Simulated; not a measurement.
Al$_{17}$SiN$_{18}$ (cell charge +1, with a compensating background) (cell with a defect)

Input file:

```
crystal:
  lattice:
    - [-4.6706711528, -2.6966132474, -4.9836450158]
    - [0.0, 5.3932264948, -4.9836450158]
    - [4.6706711528, -2.6966132474, -4.9836450158]
  atoms:
    - { symbol: Si, position: [0.2775161037, 0.9441827704, 0.2775161037] }
    - { symbol: Al, position: [0.2763523447, 0.2783330103, 0.9448740403] }
    - { symbol: Al, position: [0.9448740403, 0.9430190113, 0.6116663436] }
    - { symbol: Al, position: [0.2763523447, 0.611540707, 0.6116663436] }
    - { symbol: Al, position: [0.9448740403, 0.2783330103, 0.2763523447] }
    - { symbol: Al, position: [0.6116663436, 0.9430190113, 0.9448740403] }
    - { symbol: Al, position: [0.9439736068, 0.6106402735, 0.9439736068] }
    - { symbol: Al, position: [0.61146113, 0.2781277967, 0.61146113] }
    - { symbol: Al, position: [0.6116663436, 0.611540707, 0.2763523447] }
    - { symbol: Al, position: [0.2234713543, 0.8901380209, 0.8883397987] }
    - { symbol: Al, position: [0.224665753, 0.2227259858, 0.5560593191] }
    - { symbol: Al, position: [0.8883397987, 0.8901380209, 0.2234713543] }
    - { symbol: Al, position: [0.2234713543, 0.5550064654, 0.2234713543] }
    - { symbol: Al, position: [0.8883710992, 0.2224653908, 0.8883710992] }
    - { symbol: Al, position: [0.5560593191, 0.8913324197, 0.5560593191] }
    - { symbol: Al, position: [0.8883710992, 0.5550377659, 0.5557987241] }
    - { symbol: Al, position: [0.5560593191, 0.2227259858, 0.224665753] }
    - { symbol: Al, position: [0.5557987241, 0.5550377659, 0.8883710992] }
    - { symbol: "N", position: [0.1578774314, 0.824544098, 0.1578774314] }
    - { symbol: "N", position: [0.1504672422, 0.1506187115, 0.8171150831] }
    - { symbol: "N", position: [0.8171150831, 0.8171339089, 0.4839520448] }
    - { symbol: "N", position: [0.1504672422, 0.4837817497, 0.4839520448] }
    - { symbol: "N", position: [0.8171150831, 0.1506187115, 0.1504672422] }
    - { symbol: "N", position: [0.4839520448, 0.8171339089, 0.8171150831] }
    - { symbol: "N", position: [0.8173213384, 0.483988005, 0.8173213384] }
    - { symbol: "N", position: [0.4848450217, 0.1515116884, 0.4848450217] }
    - { symbol: "N", position: [0.4839520448, 0.4837817497, 0.1504672422] }
    - { symbol: "N", position: [0.4204117747, 0.0870784414, 0.1062691123] }
    - { symbol: "N", position: [0.4282272038, 0.4283827644, 0.7617160977] }
    - { symbol: "N", position: [0.1062691123, 0.0870784414, 0.4204117747] }
    - { symbol: "N", position: [0.4204117747, 0.772935779, 0.4204117747] }
    - { symbol: "N", position: [0.0956122073, 0.4302335407, 0.0956122073] }
    - { symbol: "N", position: [0.7617160977, 0.0948938705, 0.7617160977] }
    - { symbol: "N", position: [0.0956122073, 0.762278874, 0.7635668741] }
    - { symbol: "N", position: [0.7617160977, 0.4283827644, 0.4282272038] }
    - { symbol: "N", position: [0.7635668741, 0.762278874, 0.0956122073] }
  host:
    lattice:
      - [3.1137807686, 0.0, 0.0]
      - [-1.5568903843, 2.6966132474, 0.0]
      - [0.0, 0.0, 4.9836450158]
    atoms:
      - { symbol: Al, position: [0.6666666667, 0.3333333333, 0.4990218916] }
      - { symbol: Al, position: [0.3333333333, 0.6666666667, 0.9990218916] }
      - { symbol: "N", position: [0.6666666667, 0.3333333333, 0.8809781084] }
      - { symbol: "N", position: [0.3333333333, 0.6666666667, 0.3809781084] }
total_charge: 1
basis:
  ecutwfc: 420
  xc_grid: 2
kpoints:
  mp_grid: { grid: [2, 2, 2], shift: [0.5, 0.5, 0.5] }
hamiltonian:
  xc: pbesol
scf:
  occupations: { method: gaussian, width: 0.02 }
output:
  forces: true
  stress: false
  eigenvalues: true
  charged_corrections:
    defect_position: [0.27810381, 0.94477048, 0.27810381]
    epsilon: [[8.2039, 0.0, 0.0], [0.0, 8.2039, 0.0], [0.0, 0.0, 9.7608]]
  write_density: true
  write_potential: true
  elf: true
  volumetric_format: npy
relax:
  adjacent_minimum: "off"
  f_tol: 0.03
  max_steps: 40
```

Run with:

```sh
dft run input.yaml --threads 8 --pin off --max-ram 16384MiB --backend cpu --events-out ev --progress --plain --runs-dir out
```

All numbers below come from DFT PBEsol, scalar-relativistic, plane waves, PAW.

The density is the valence pseudo-density of a PAW calculation; it isn't the true density close to the nuclei.

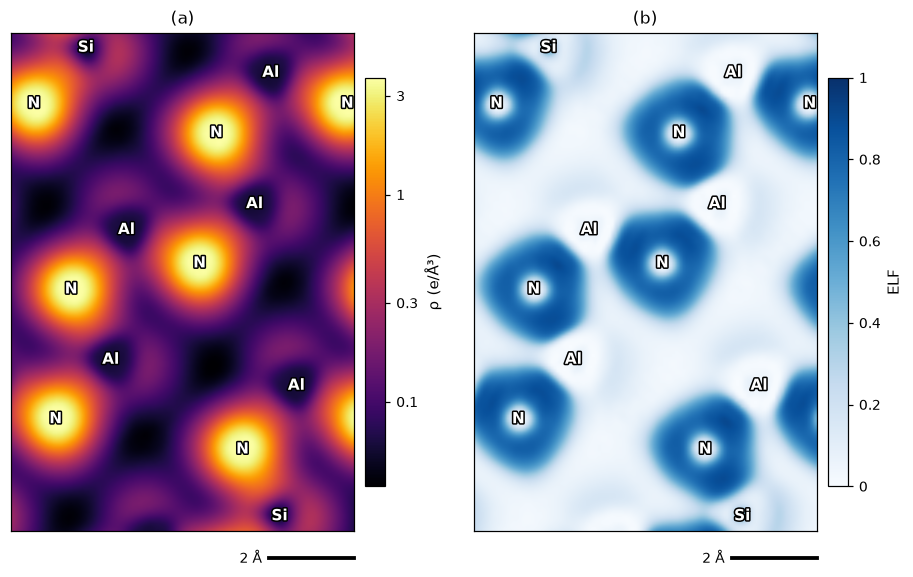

Figure 1. (a) valence pseudo-density; (b) electron localisation function on the (101̄) plane of the calculation cell.

Interpret the plot.

The plane passes through Si, Al and N nuclei.
Si–N (1.79 Å): ρ is about 1 e/Å³ halfway; the ELF peaks at about 0.90 between the atoms, as expected for a shared but strongly polarised pair.
Al–N (1.89 Å): ρ at the midpoint is about 0.68 e/Å³; the ELF peaks at about 0.90 between the atoms, as expected for a polar covalent bond.
Al–N (1.94 Å): ρ is about 0.63 e/Å³ halfway; the ELF peaks at about 0.90 between the atoms, as expected for a polar covalent bond.
Between the atoms the lowest density in this plane is 0.04 e/Å³.

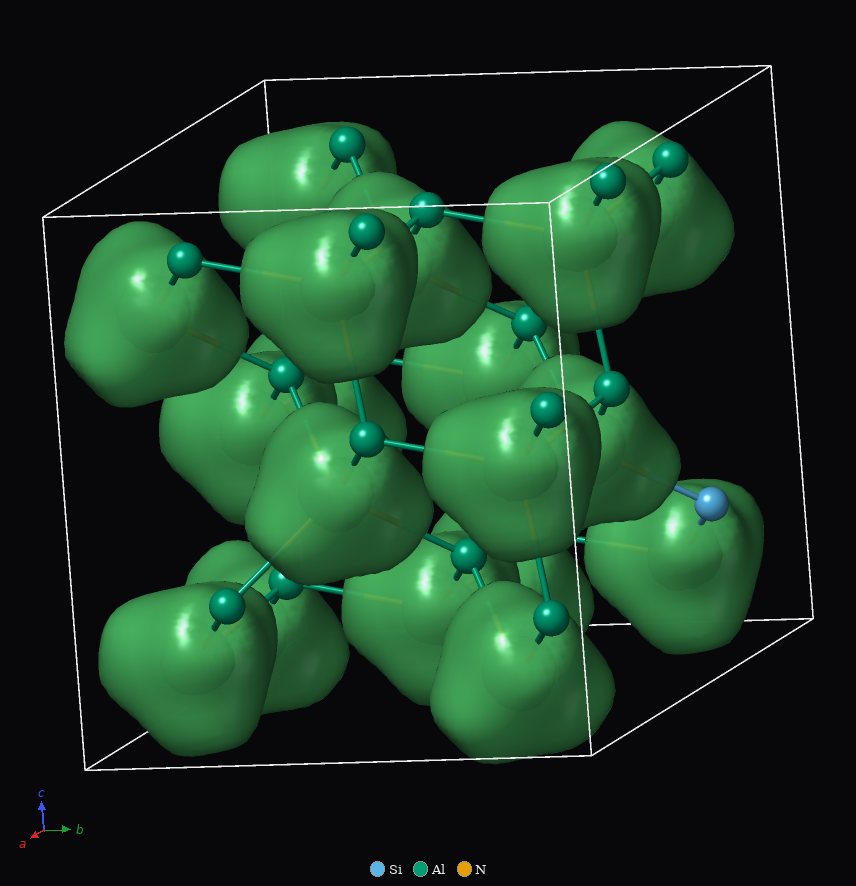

Figure 2. Isosurface of the ELF at 0.7 (green), seen slightly off an axis. Only the valence region is drawn (cores and ρ < 0.01 e/Å³ removed). Sticks mark near contacts.

What do the ELF domains correspond to?

At this value the surface marks out 18 regions on N in which the atom's valence shell and bonds are merged, counted in one cell of 36 atoms. Any copies at cell faces, edges or corners count once.


 Al–N (1.88 Å): the ELF peaks at about 0.90 in the valence shell of N, 0.7 Å from its nucleus, and is about 0.85 at the midpoint.

Metal or insulator at this level of theory?

It is gapped, with a Kohn–Sham gap of 5.1 eV at the computed k-points, an upper bound to the gap of this method.

Timing: the PBEsol relaxation behind this (36 atoms in its input) took 7.2 s (wall time) on 8 threads of Arm Neoverse V1, with a peak memory of 0.74 GiB. The machine was shared with other jobs. The program was a development build.
